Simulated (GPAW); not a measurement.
# AlNi (Pm-3m) in GPAW: reference runs

How does AlNi come out in PBE? The cell is run as given and disturbed.

All numbers are computed with GPAW 26.7.0; they aren't measurements. Logs are shortened: lines on timing, memory, paths and dates and some standing lists are left out, and cuts for length are marked. The log counts tension as positive stress, the text compression.

## (1) The crystal as given

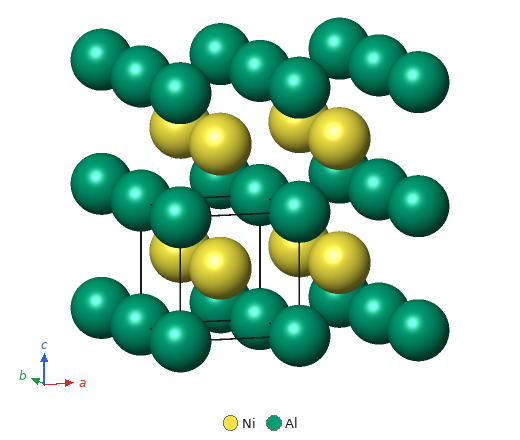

The structure, seen slightly off an axis (nickel yellow, aluminium teal).

## (2) Single point, PBE, collinear spin, ferromagnetic start

run.py reads:

```python
from ase import Atoms
from ase.dft.bandgap import bandgap
from ase.io import write
from ase.units import Bohr, GPa
from gpaw import GPAW, PW
from gpaw.elf import elf_from_dft_calculation

atoms = Atoms(['Ni', 'Al'],
              cell=[[2.881, 0.0, 0.0],
                    [0.0, 2.881, 0.0],
                    [0.0, 0.0, 2.881]],
              scaled_positions=[[0.5, 0.5, 0.5],
                                [0.0, 0.0, 0.0]],
              pbc=True)
atoms.set_initial_magnetic_moments([1.0, 0.0])

calc = GPAW(mode=PW(600),
            xc='PBE',
            kpts={'size': (9, 9, 9), 'gamma': True},
            occupations={'name': 'fermi-dirac', 'width': 0.05},
            nbands=20,
            convergence={'density': 1e-05, 'energy': 1e-05},
            maxiter=150,
            txt='gpaw.txt')
atoms.calc = calc
energy = atoms.get_potential_energy()
forces = atoms.get_forces()
stress = atoms.get_stress()
calc.write('gs.gpw')
write('result.traj', atoms)
print(f'Energy: {energy:.6f} eV')
print('Forces (eV/A):')
print(forces.round(4))
print('Stress (GPa):', (stress / GPa).round(3))
print('Moments:', calc.get_magnetic_moments().round(3))
print('Fermi level:', round(calc.get_fermi_level(), 4), 'eV')
print(f'Gap: {bandgap(calc)[0]:.4f} eV, direct: {bandgap(calc, direct=True)[0]:.4f} eV')

# fields on the real-space grid
write('density.cube', atoms, data=calc.get_pseudo_density() * Bohr**3)
write('potential.cube', atoms, data=calc.get_electrostatic_potential())
write('spin.cube', atoms, data=(calc.get_pseudo_density(spin=0) - calc.get_pseudo_density(spin=1)) * Bohr**3)
write('elf.cube', atoms, data=elf_from_dft_calculation(calc).data)
```

Potentials or basis: GPAW PAW data sets (gpaw-data 1.2.1), pw.

On the command line:

```
> OMP_NUM_THREADS=1 python run.py
```

gpaw.txt:

```text
__  _  _
 | _ |_)|_||  |
 |__||  | ||/\| - 26.7.0

Input parameters:
  mode=PW(ecut=600.0),
  convergence={'density': 1e-05, 'energy': 1e-05},
  kpts=MonkhorstPack(size=(9, 9, 9), gamma=True),
  maxiter=150,
  nbands=20,
  occupations=Occupations(name='fermi-dirac', width=0.05),
  xc=XC(name='PBE')

Diagonalizing LCAO Hamiltonian
Converting LCAO to pw mode
   .------.
  /|      |
 * |      |
 | | Ni   |
 | .------.
 |/      /
 Al-----*

Atoms  # Å, Bohr magnetons
|   | symbol |        x |        y |        z |    initial magnetic moments |
|---|--------|----------|----------|----------|-----------------------------|
| 0 |     Ni | 1.440500 | 1.440500 | 1.440500 | ( 0.0000,  0.0000,  1.0000) |
| 1 |     Al | 0.000000 | 0.000000 | 0.000000 | ( 0.0000,  0.0000,  0.0000) |

Unit cell  # Å
| periodic |        x |        y |        z |  lengths |    angles |
|----------|----------|----------|----------|----------|-----------|
|      yes | 2.881000 | 0.000000 | 0.000000 | 2.881000 | 90.000000 |
|      yes | 0.000000 | 2.881000 | 0.000000 | 2.881000 | 90.000000 |
|      yes | 0.000000 | 0.000000 | 2.881000 | 2.881000 | 90.000000 |

Number of symmetries: 48
Symmetry operations  # r_c * U_cc + t_c -> r_c
|    | kind |            matrix            |
|----|------|------------------------------|
|  0 |  E   |  1, 0, 0,  0, 1, 0,  0, 0, 1 |
|  1 |  σ   |  1, 0, 0,  0, 1, 0,  0, 0,-1 |
|  2 |  σ   |  1, 0, 0,  0, 0, 1,  0, 1, 0 |
|  3 |  C4  |  1, 0, 0,  0, 0, 1,  0,-1, 0 |
|  4 |  C4  |  1, 0, 0,  0, 0,-1,  0, 1, 0 |
|  5 |  σ   |  1, 0, 0,  0, 0,-1,  0,-1, 0 |
|  6 |  σ   |  1, 0, 0,  0,-1, 0,  0, 0, 1 |
|  7 |  C2  |  1, 0, 0,  0,-1, 0,  0, 0,-1 |
|  8 |  σ   |  0, 1, 0,  1, 0, 0,  0, 0, 1 |
|  9 |  C2  |  0, 1, 0,  1, 0, 0,  0, 0,-1 |
| 10 |  C3  |  0, 1, 0,  0, 0, 1,  1, 0, 0 |
| 11 |  S6  |  0, 1, 0,  0, 0, 1, -1, 0, 0 |
| 12 |  S6  |  0, 1, 0,  0, 0,-1,  1, 0, 0 |
| 13 |  C3  |  0, 1, 0,  0, 0,-1, -1, 0, 0 |
| 14 |  C4  |  0, 1, 0, -1, 0, 0,  0, 0, 1 |
| 15 |  S4  |  0, 1, 0, -1, 0, 0,  0, 0,-1 |
| 16 |  C3  |  0, 0, 1,  1, 0, 0,  0, 1, 0 |
| 17 |  S6  |  0, 0, 1,  1, 0, 0,  0,-1, 0 |
| 18 |  σ   |  0, 0, 1,  0, 1, 0,  1, 0, 0 |
| 19 |  C4  |  0, 0, 1,  0, 1, 0, -1, 0, 0 |
| 20 |  C2  |  0, 0, 1,  0,-1, 0,  1, 0, 0 |
| 21 |  S4  |  0, 0, 1,  0,-1, 0, -1, 0, 0 |
| 22 |  S6  |  0, 0, 1, -1, 0, 0,  0, 1, 0 |
| 23 |  C3  |  0, 0, 1, -1, 0, 0,  0,-1, 0 |
| 24 |  S6  |  0, 0,-1,  1, 0, 0,  0, 1, 0 |
| 25 |  C3  |  0, 0,-1,  1, 0, 0,  0,-1, 0 |
| 26 |  C4  |  0, 0,-1,  0, 1, 0,  1, 0, 0 |
| 27 |  σ   |  0, 0,-1,  0, 1, 0, -1, 0, 0 |
| 28 |  S4  |  0, 0,-1,  0,-1, 0,  1, 0, 0 |
| 29 |  C2  |  0, 0,-1,  0,-1, 0, -1, 0, 0 |
| 30 |  C3  |  0, 0,-1, -1, 0, 0,  0, 1, 0 |
| 31 |  S6  |  0, 0,-1, -1, 0, 0,  0,-1, 0 |
| 32 |  C4  |  0,-1, 0,  1, 0, 0,  0, 0, 1 |
| 33 |  S4  |  0,-1, 0,  1, 0, 0,  0, 0,-1 |
| 34 |  S6  |  0,-1, 0,  0, 0, 1,  1, 0, 0 |
| 35 |  C3  |  0,-1, 0,  0, 0, 1, -1, 0, 0 |
| 36 |  C3  |  0,-1, 0,  0, 0,-1,  1, 0, 0 |
| 37 |  S6  |  0,-1, 0,  0, 0,-1, -1, 0, 0 |
| 38 |  σ   |  0,-1, 0, -1, 0, 0,  0, 0, 1 |
| 39 |  C2  |  0,-1, 0, -1, 0, 0,  0, 0,-1 |
| 40 |  σ   | -1, 0, 0,  0, 1, 0,  0, 0, 1 |
| 41 |  C2  | -1, 0, 0,  0, 1, 0,  0, 0,-1 |
| 42 |  C2  | -1, 0, 0,  0, 0, 1,  0, 1, 0 |
| 43 |  S4  | -1, 0, 0,  0, 0, 1,  0,-1, 0 |
| 44 |  S4  | -1, 0, 0,  0, 0,-1,  0, 1, 0 |
| 45 |  C2  | -1, 0, 0,  0, 0,-1,  0,-1, 0 |
| 46 |  C2  | -1, 0, 0,  0,-1, 0,  0, 0, 1 |
| 47 |  i   | -1, 0, 0,  0,-1, 0,  0, 0,-1 |

BZ-sampling:
  Number of BZ points: 729
  Number of IBZ points: 35

  Monkhorst-Pack size: [9, 9, 9]
  Monkhorst-Pack shift: [0, 0, 0]

K-points  # in reciprocal-cell coordinates
|     |                                coordinates |     weight |
|-----|--------------------------------------------|------------|
|   0 | (  0.00000000,   0.00000000,   0.00000000) | 0.00137174 |
|   1 | (  0.11111111,   0.00000000,   0.00000000) | 0.00823045 |
|   2 | (  0.11111111,   0.11111111,   0.00000000) | 0.01646091 |
|   3 | (  0.11111111,   0.11111111,   0.11111111) | 0.01097394 |
|   4 | (  0.22222222,   0.00000000,   0.00000000) | 0.00823045 |
|   5 | (  0.22222222,   0.11111111,   0.00000000) | 0.03292181 |
|   6 | (  0.22222222,   0.11111111,   0.11111111) | 0.03292181 |
|   7 | (  0.22222222,   0.22222222,   0.00000000) | 0.01646091 |
|   8 | (  0.22222222,   0.22222222,   0.11111111) | 0.03292181 |
|   9 | (  0.22222222,   0.22222222,   0.22222222) | 0.01097394 |
| ... |                                            |            |
|  34 | (  0.44444444,   0.44444444,   0.44444444) | 0.01097394 |

Plane wave coefficients: 812
Cutoff: 600.0 eV

Spin-components: 2 (collinear spins)
Bands:           20
Projectors:      11
Spin-degeneracy: 1
Datatype:        complex128

Density:
  Valence electrons: 19.0
  Components: 2
  Grid points: [18 18 18]
  Charge: 0.0  # |e|

Potential:
  Grid points: [18 18 18]

species:
  Ni:
    name:    Nickel
    Z:       28.0
    valence: 16
    core:    12
    charge:  0.0  # [|e|]
    compensation charges:
      type: gauss
      rc: 0.36  # [Å]
      lmax: 2
    cutoffs:
      filter: 2.14  # [Å]
      core: 1.98  # [Å]
    projectors
    | kind |    occ | energy [eV] | rcut [Å] |
    |------|--------|-------------|----------|
    |   4s |  2.000 |      -5.642 |    1.164 |
    |   3p |  6.000 |     -71.394 |    1.207 |
    |   4p |  0.000 |      -1.226 |    1.207 |
    |   3d |  8.000 |      -8.875 |    1.138 |
    |    s |        |      21.570 |    1.164 |
    |    d |        |      18.337 |    1.138 |

    Using partial waves for Ni as LCAO basis

  Al:
    name:    Aluminium
    Z:       13.0
    valence: 3
    core:    10
    charge:  0.0  # [|e|]
    compensation charges:
      type: gauss
      rc: 0.34  # [Å]
      lmax: 2
    cutoffs:
      filter: 1.91  # [Å]
      core: 2.36  # [Å]
    projectors
    | kind |    occ | energy [eV] | rcut [Å] |
    |------|--------|-------------|----------|
    |   3s |  2.000 |      -7.753 |    1.085 |
    |   3p |  1.000 |      -2.712 |    1.085 |
    |    s |        |      19.459 |    1.085 |
    |    p |        |      24.499 |    1.085 |
    |    d |        |       0.000 |    1.085 |

    Using partial waves for Al as LCAO basis

Reference energy: -47971.421712  # eV

eigensolver:
  PPCG
  Converge bands: occupied
  niter=2

density mixing:
  MSR1-Mixer
  Pratt-step length: 0.05
  Maximum mixing coefficient: 0.75
  Old densities: 10
  SVD Regularization: 0.005
  Good broyden scale: 1.0
  Trust region scale: 1.0
  Backstep threshold: 4.0
  History deletion threshold: 6.0
  Fourier metric: weight=20.0, sigma=0.015

occupation numbers:
  Fermi-Dirac:
    width: 0.0500  # eV

poisson solver:
  ecut: 4800.0  # eV

xc functional:
  name: PBE with 2 nearest neighbor stencil

convergence criteria:
- Maximum integral of absolute [dens]ity change: 1e-05 electrons / valence electron
- Maximum [total energy] change in last 3 cyles: 1e-05 eV / valence electron
- Maximum integral of absolute [eigenst]ate change: 4e-08 eV^2 / valence electron
maximum number of iterations: 150

SCF iterations
|iter     | |      energy | eigst |  dens |  magmom |
|---------|-|-------------|-------|-------|---------|
|iter:   1| |  -12.417413 | +0.35 |       |  +1.0023|
|iter:   2| |  -12.259781 | -2.37 | -1.03 |  +0.9624|
|iter:   3| |  -12.215385 | -2.56 | -1.10 |  +0.7028|
|iter:   4| |  -12.312633 | -2.48 | -1.34 |  +0.2948|
|iter:   5| |  -12.323301 | -3.26 | -1.71 |  +0.0968|
|iter:   6| |  -12.326097 | -3.95 | -2.08 |  -0.0108|
|iter:   7| |  -12.326559 | -5.08 | -2.57 |  +0.0025|
|iter:   8| |  -12.326642 | -5.28 | -2.85 |  +0.0002|
|iter:   9| |  -12.326644c| -7.13 | -3.86 |  +0.0005|
|iter:  10| |  -12.326644c| -7.41c| -4.23 |  +0.0001|
|iter:  11| |  -12.326644c| -8.55c| -5.03c|  +0.0000|

Converged in 11 steps
Energy contributions relative to reference atoms: (reference = -47971.421712)

Energy contributions:
  Kinetic:          12.639757
  Coulomb:          -7.851098
  Zero:              0.088578
  External:          0.000000
  Xc:              -17.200623
  Entropy:          -0.006516
  Spinorbit:         0.000000
  ----------------------------
  Free energy:     -12.329903
  Extrapolated:    -12.326644

dipole moment: (-4.918636, -4.918636, -4.918636)  # |e|*Ang

Total magnetic moment: (0.000000, 0.000000, 0.000045)

Local magnetic moments
|        x |        y |        z |
|----------|----------|----------|
| 0.000000 | 0.000000 | 0.000006 |  # Ni   0
| 0.000000 | 0.000000 | 0.000016 |  # Al   1

Fermi level: 9.066
Eigenvalues  # (at kpt = [0.000, 0.000, 0.000])
| band index |      eig [eV] | occ [0-1] |      eig [eV] | occ [0-1] |
|------------|---------------|-----------|---------------|-----------|
|          0 |       -54.699 |     1.000 |       -54.699 |     1.000 |
|          1 |       -54.699 |     1.000 |       -54.699 |     1.000 |
|          2 |       -54.699 |     1.000 |       -54.699 |     1.000 |
|          3 |        -2.148 |     1.000 |        -2.148 |     1.000 |
|          4 |         5.783 |     1.000 |         5.783 |     1.000 |
|          5 |         5.783 |     1.000 |         5.783 |     1.000 |
[... 9 lines left out ...]
|         15 |        29.985 |     0.000 |        29.985 |     0.000 |
|         16 |        29.985 |     0.000 |        29.985 |     0.000 |
|        ... |               |           |               |           |
|         19 |        32.501 |     0.000 |        32.501 |     0.000 |

No gap
No difference between direct/indirect transitions

Forces  # eV/Ang
|        x |        y |       z |
|----------|----------|---------|
|  0.00000 |  0.00000 | 0.00000 |  # Ni   0
| -0.00000 | -0.00000 | 0.00000 |  # Al   1

Stress tensor  # eV/Ang^3
|         x |         y |         z |
|-----------|-----------|-----------|
| -0.017581 | -0.000000 |  0.000000 |
| -0.000000 | -0.017581 |  0.000000 |
|  0.000000 |  0.000000 | -0.017581 |

# Writing to gs.gpw (mode='')
```

Run time: 24 s. Hardware: 1 thread of Arm Neoverse V2, shared host; peak memory 0.16 GiB.

What came out:

| Property | Result |
| --- | --- |
| Free energy | -12.3299 eV |
| Pressure | 2.8 GPa |
| Band gap on the k mesh | none (metal or under the smearing width) |
| Net moment | 0.00 μB per cell |

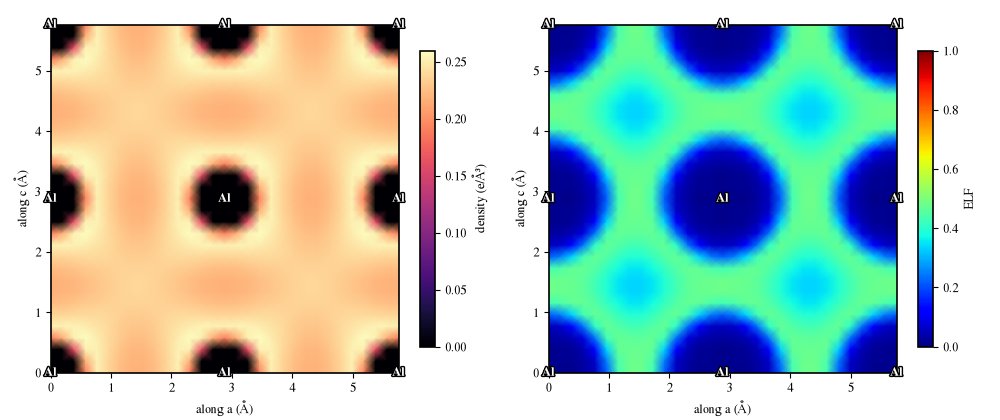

Density (left) and ELF (right) in the ac plane at y = 0.000 (fractional), which holds Al. Only atoms in the plane are labelled. Both are smooth PAW fields of the valence electrons: close to the nuclei they are not physical.

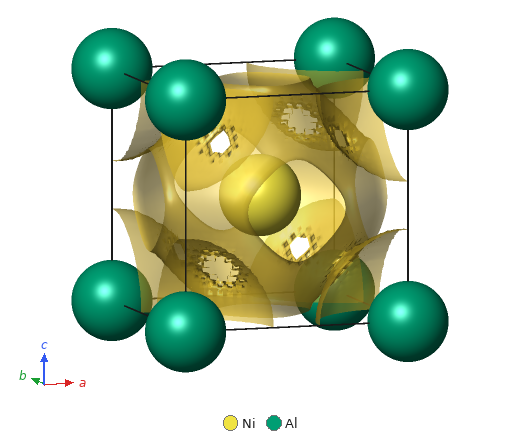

Surface of ELF = 0.42, just under the lower of the main maxima, in one cell; it is cut at the cell's faces.

The highest ELF values outside the cores: 0.48 on the Al–Al line, 1.3 Å from Al.

Caveat: the stock nickel data set gives pressures a few GPa off other programs.

[end of part 1 of 2]
